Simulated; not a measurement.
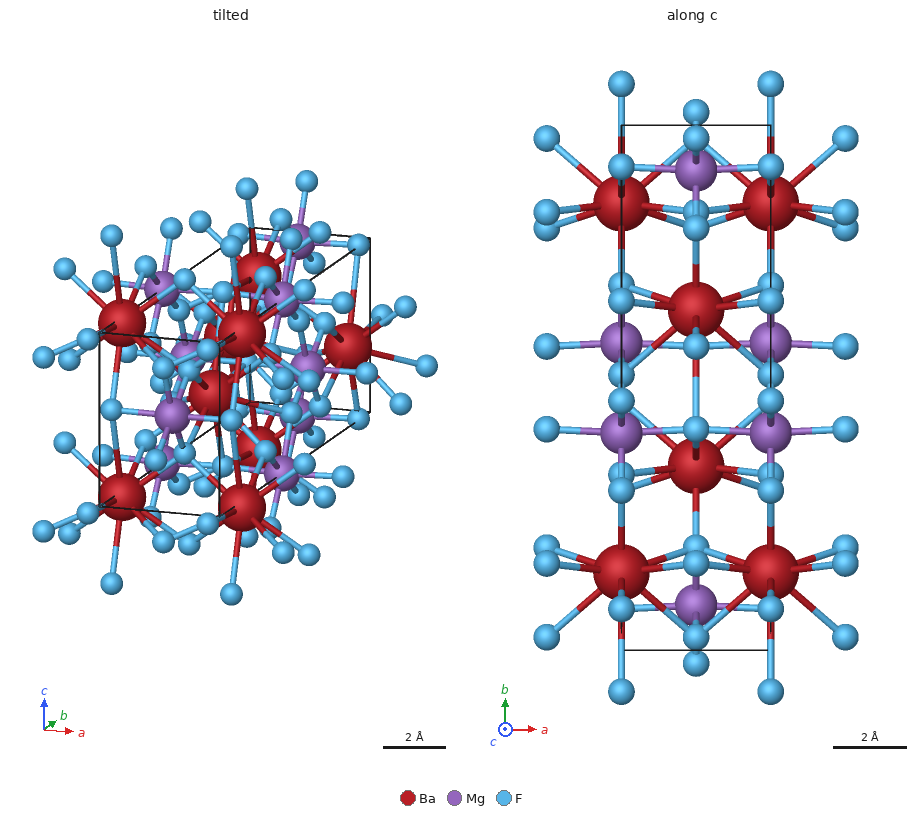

We look at a ball-and-stick model of the crystal slightly off an axis and along the c axis. The wireframe shows the conventional unit cell. Some neighbours outside the box are added.

Sticks mark Ba–F up to 3.44 Å, F–Mg up to 2.45 Å (cut-off distances).

The composition is BaMgF4.

Question: Describe the environment of the Ba atoms.

Answer: Eleven F at about 2.6 to 3.3 Å.

Question: To which atoms is each Mg bonded?

Answer: Six F in a distorted octahedral arrangement at about 1.9 to 2.1 Å.

Question: How do the bonded atoms link up through the crystal?

Answer: With all bonds counted the structure is a three-dimensional framework. Leaving out the bonds to Ba, what remains is MgF4 layers parallel to (010).

The structure is a measured structure from the Crystallography Open Database, scaled to 99.4 % of the listed volume; no relaxation was done. It was run through an electronic-structure code as a DFT input.

The run behind this (12 atoms in its input) took 76 s on one thread (processor not recorded). The program was a development build.
